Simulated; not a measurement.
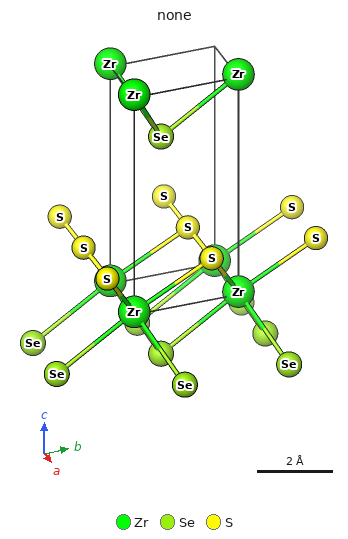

A crystal of ZrSeS (set up in P3m1), relaxed (cell and atoms) with several dispersion corrections. The picture shows the result with none. Style: ball-and-stick. Shown: the cell of the calculation, slightly off an axis.

Computed with an electronic-structure code: PBEsol, built-in PAW. (plane-wave cutoff 420 eV; k-point mesh 8 × 8 × 5; occupations fermi-dirac; smearing width 0.05 eV; no spin polarisation; cell and atoms relaxed; force threshold 0.01 eV/Å)

| dispersion correction | volume (Å³/atom) | a (Å) | c (Å) |
| --- | --- | --- | --- |
| none | 23.569 | 3.680 | 6.028 |
| D3(BJ)-ATM | ? | ? | ? |
| D4 | 22.499 | 3.656 | 5.832 |
| D3(BJ) | 21.590 | 3.625 | 5.693 |

> One row is withheld. What does the calculation give there?

With D3(BJ)-ATM the volume falls between D3(BJ) (21.590) and D4 (22.499). The calculation gives 21.762 Å³/atom (a = 3.632 Å, c = 5.716 Å). In order of volume: D3(BJ) < D3(BJ)-ATM < D4 < none; the spread is 9.2 %.

Limits of the set-up: without a dispersion correction the spacing of layers or molecules that only dispersion holds together is unreliable.

Run times: 4 timed runs behind this (inputs of 3 atoms) took 82 s to 2 min of wall time each, on 2 threads of Intel Xeon at 2.5 GHz (Skylake/Cascade Lake). Of these: PBEsol+D4 cell relaxation, 82 s; PBEsol cell relaxation, 90 s; PBEsol+D3(BJ) cell relaxation, 2 min. This isn't a like-for-like benchmark. The hosts were shared, and the program was a development build.
